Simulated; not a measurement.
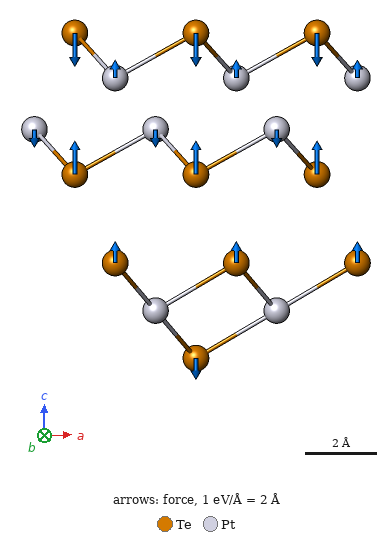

Starting geometry of crystalline Te4Pt3 (set up in R-3m) (coarse preliminary run) with the computed forces as blue arrows. The picture is a ball-and-stick view of the atoms within 5.8 Å of the atom that moves most (axes of the conventional cell (3 times the calculation's cell)), seen along the b axis. Lengths and directions refer to the drawn axes.

Theory: DFT PBE, scalar-relativistic, plane waves, PAW. Set-up: plane-wave cutoff 420 eV; k-point mesh 6 × 6 × 6; occupations gaussian; smearing width 0.1 eV; no spin polarisation; cell and atoms relaxed; force threshold 0.04 eV/Å; at most 70 steps.

> What follows when this structure is relaxed?

It isn't relaxed: the largest force vector, on Te atoms, is 0.49 eV/Å. The final displacements follow the starting forces only in part (cosine between the two patterns 0.57). The largest moves relative to the cell, 0.15 Å, are those of Te atoms. Largest moves by element: Te 0.15 Å, Pt 0.02 Å. The volume changes by +6.9 %, with a = b 3.988 → 4.049 Å (+1.5 %), c 35.390 → 36.715 Å (+3.7 %). Near-neighbour distances that change, for instance: Pt–Te 2.672 → 2.713 Å, Pt–Te 2.637 → 2.633 Å. Among the angles between lasting bonds that change: Pt–Te–Pt 98.2° → 100.5°, Te–Pt–Te 98.2° → 100.5°. The space group stays R-3m (No. 166). Over 3 accepted moves (4 points after the start) the energy falls by 23.4 meV per atom. Largest force component: 0.49 eV/Å at the start, 0.02 eV/Å at the end. The pressure goes from 3.78 to −0.07 GPa. The SCF was repeated once at an unchanged geometry on a basis and grid sized afresh for the cell, which shifted the energy by 0.4 meV per atom at most.

The PBE cell relaxation behind this (7 atoms in its input) took 99 s (wall time) on one thread of Intel Xeon Platinum 8259CL (Skylake/Cascade Lake), with a peak memory of 0.67 GiB. Command: `dft run input.yaml --threads 1 --pin off --max-ram 2560MiB --backend cpu --events-out ev --progress --plain --runs-dir out`. The host was shared, and the program was a development build.
